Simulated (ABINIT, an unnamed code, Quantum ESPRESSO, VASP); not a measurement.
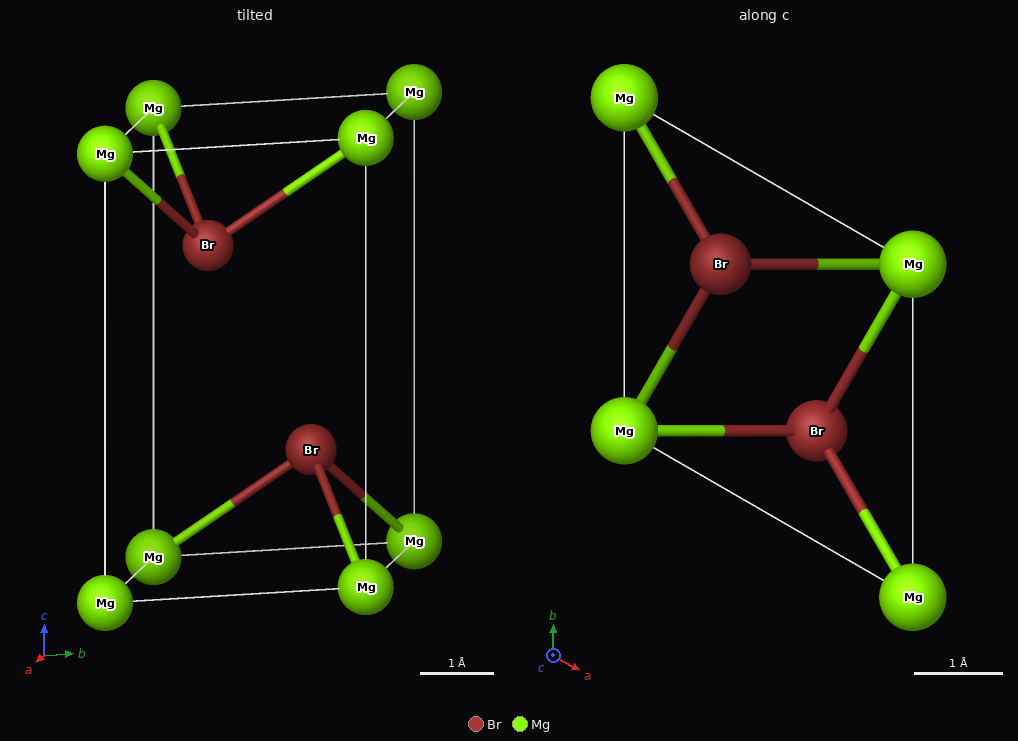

MgBr₂, cadmium iodide (CdI₂, 1T) type, space group P-3m1 (No. 164), a = 3.810 Å, b = 3.810 Å, c = 6.260 Å, α = 90.00°, β = 90.00°, γ = 120.00° (26.23 Å³/atom). A ball-and-stick rendering, viewed slightly off an axis and along the c axis. The wireframe shows the conventional unit cell. The cell is a structure as deposited in the Crystallography Open Database.

The cell was scaled uniformly, at fixed shape and fractional positions, in four programs or potential sets. Alike in all runs: functional PBE; k mesh 8 × 8 × 5 on the run's cell of 3 atoms; occupations fermi-dirac, width 0.05 eV; no spin polarisation; no spin-orbit coupling.

Energies from Quantum ESPRESSO (SSSP 1.3 efficiency):

| volume (Å³/atom) | E − E(lowest point) (meV/atom) |
| --- | --- |
| 24.658 | 20.71 |
| 25.183 | 10.90 |
| 25.707 | 4.39 |
| 26.232 | 0.86 |
| 26.757 | 0.00 |
| 27.281 | 1.55 |
| 27.806 | 5.26 |

Fit a third-order Birch-Murnaghan equation of state to these points.

Answer. V0 = 26.67 Å³/atom, B0 = 37.9 GPa and B0′ = 4.4. V0 lies 1.7 % above the volume of the cell as given.

The same fit in all programs:

```tsv
program	V0 (Å³/atom)	B0 (GPa)	B0′
Quantum ESPRESSO (SSSP 1.3 efficiency)	26.67	37.9	4.4
unnamed-code LAPW (all-electron)	26.76	37.5	4.3
ABINIT (JTH PAW PBE v2.0)	?	?	?
VASP (PBE potentials, release 64 Br, Mg)	26.69	37.8	4.4
```

Estimate the row of ABINIT (JTH PAW PBE v2.0).

Answer. V0 = 26.77 Å³/atom, B0 = 37.2 GPa and B0′ = 4.9. The other rows span 26.67 to 26.76 Å³/atom and 37.5 to 37.9 GPa.

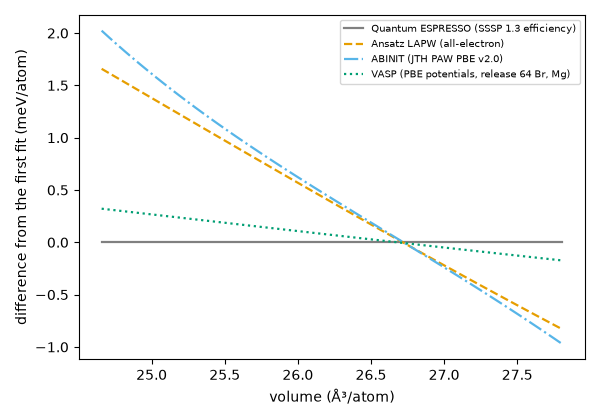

Each fitted curve, counted from its own minimum, less that of Quantum ESPRESSO (SSSP 1.3 efficiency). With one functional throughout, the spread comes from potentials, basis sets and numerical settings; B0′ is uncertain by a few tenths over so narrow a range.

Caveat: the cell was scaled at fixed shape and fractional positions, which overstates the stiffness of a crystal with free parameters, most of all of layers and chains; GGAs such as PBE, without a dispersion term, bind van der Waals layers too weakly, while LDA tends to overbind them.

Cost of the runs:

- Quantum ESPRESSO: started by `OMP_NUM_THREADS=1 pw.x -in pw.in > pw.out`.
- unnamed code: 70 s of wall time on 2 threads of an Arm Neoverse V1.
- ABINIT: started by `abinit run.abi > log 2>&1`.
- VASP: started by `mpirun -np 1 vasp_std > vasp.out`.

A single run on a host shared with other jobs, which can slow it, covers the whole scan over volumes. The unnamed code was a development build. The version of Quantum ESPRESSO was 7.5.
